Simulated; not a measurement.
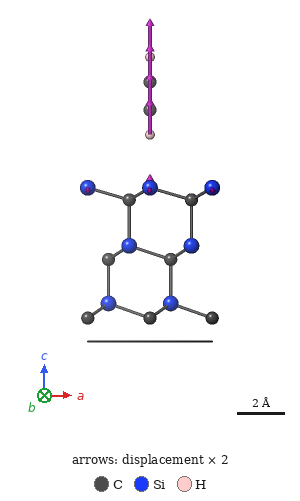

A constrained relaxation of a slab of composition Si6HC7 (cut from the F-43m phase). The starting structure is drawn; purple arrows show the displacements, 2 times their true length.

Style: ball-and-stick. Shown: the cell of the calculation, outlined in the plane, without the vacuum (origin shifted), along the b axis.

Case: 1 C2H2 a cell, upright, over a top Si site. The slab is the (1 1 1) face of SiC with C2H2 on it. 12 atoms are held fixed.

These are results of DFT PBE+D3(BJ), scalar-relativistic, plane waves, PAW, not measurements. (plane-wave cutoff 420 eV; k-point mesh 3 × 3 × 1; occupations gaussian; smearing width 0.05 eV; no spin polarisation; dipole correction; atoms relaxed in a fixed cell; force threshold 0.04 eV/Å; at most 100 steps)

**What did the optimiser do to the structure, and how much energy did it gain?**

An H atom moves most: 0.84 Å along the normal (+c). Largest moves by element: H 0.84 Å, C 0.82 Å, Si 0.31 Å. The lattice vectors keep their values. Some distances before and after: C–Si 1.849 → 1.925 Å, C–Si 1.967 → 2.009 Å, C–Si 1.849 → 1.818 Å, C–H 1.058 → 1.080 Å. Bond angles that change, for instance: Si–C–Si 106.3° → 115.6°, C–Si–C 112.5° → 103.6°, C–Si–C 112.5° → 118.5°. Over 11 accepted moves (13 points after the start) the energy falls by 0.119 eV per cell of the calculation. The largest force component left free by the constraints goes from 1 to 0.008 eV/Å. The line search rejected the trial steps at points 3, 11 of the run, counted from 0. The run took 4.5 min on 2 threads of Arm Neoverse V1, with other jobs on the host, peak memory 1.2 GiB.

Limits of the set-up: the periodic images lie only 6.1 Å apart, so the values are limited by the cell's size.
